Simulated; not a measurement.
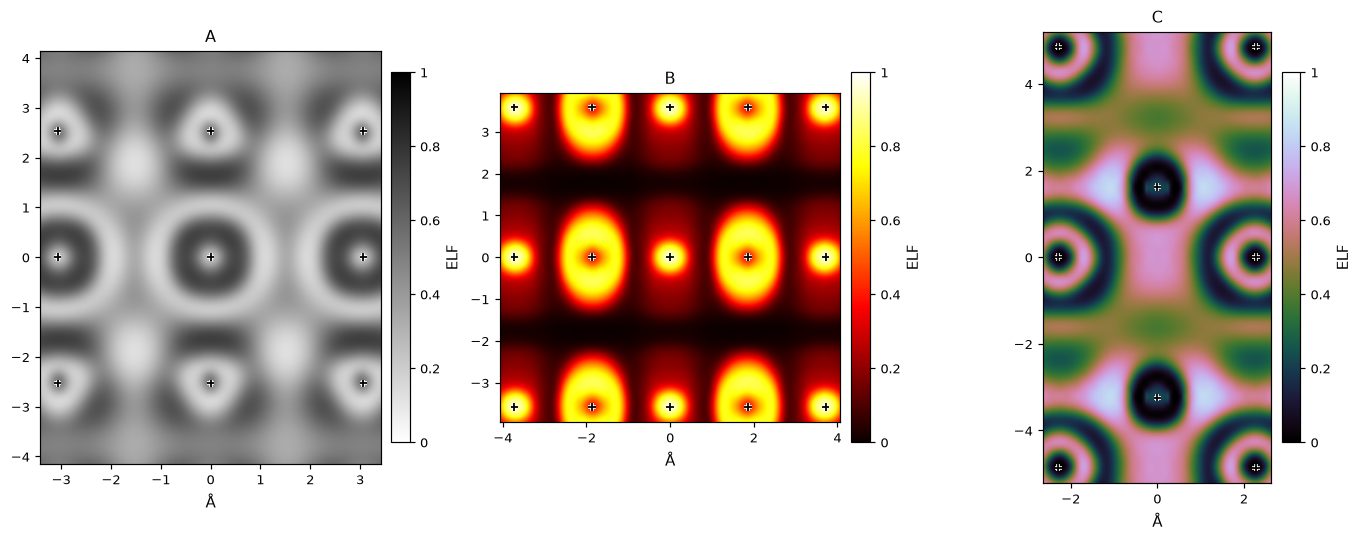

The ELF of 3 systems, each on a plane through atoms (crosses mark nuclei in the plane).

These are results of Kohn-Sham DFT of a periodic cell, PBEsol, built-in PAW, not measurements.

System 1: CuF$_{2}$, the (010) plane of the conventional cell. Space group P4/mmm; a structure from a database of computed crystals, not necessarily the ambient phase.

```
Cu F
1.0
     3.72186    0.00000    0.00000
     0.00000    3.72186    0.00000
     0.00000    0.00000    3.58309
Cu F
1 2
Direct
  0.00000 0.00000 0.00000
  0.00000 0.50000 0.00000
  0.50000 0.00000 0.00000
```

System 2: Si$_{2}$Mo, the (010) plane of the conventional cell. Space group I4/mmm; computed pressure about 30 GPa in this cell.

System 3: TiAl, the (110) plane of the conventional cell. Space group P-6m2; a structure from a database of computed crystals, not necessarily the ambient phase; computed pressure about 5 GPa in this cell.

```yaml
crystal:
  lattice:
    - [2.80471, 0.00000, 0.00000]
    - [-1.40236, 2.42895, 0.00000]
    - [0.00000, 0.00000, 4.56842]
  atoms:
    - { symbol: Ti, position: [0.00000, 0.00000, 0.00000] }
    - { symbol: Al, position: [0.33333, 0.66667, 0.50000] }
```

Q: Which map belongs to which system?

A: Panel A is system 2, Si$_{2}$Mo: the plane holds Mo and Si. Si–Mo (2.53 Å): the ELF peaks at about 0.75 in the valence shell of Si, 0.9 Å from its nucleus, and is about 0.40 at the midpoint. Panel B is system 1, CuF$_{2}$: the plane holds Cu and F. Cu–F (1.86 Å): the ELF peaks at about 0.75 in the valence shell of F, 0.6 Å from its nucleus, and is about 0.15 at the midpoint (no shared electron pair shows on this line). Panel C is system 3, TiAl: the plane holds Ti and Al. Ti–Al (2.80 Å): the ELF is about 0.40 at the midpoint.

Wall times: PBEsol single point (3 atoms), 2.3 s on one thread of Intel Xeon at 2.3 GHz; PBEsol cell relaxation (2 runs, 2 to 3 atoms), 7.4 to 19 s each on 2 threads of AMD EPYC 7R13 (Zen 3). Launch command of the longest: `dft run input.yaml --threads 2 --pin off --max-ram 5632MiB --backend cpu --events-out ev --progress --plain --runs-dir out`. Each time covers all that its run computed. The hosts were shared, so the times are rough. The program was a development build.
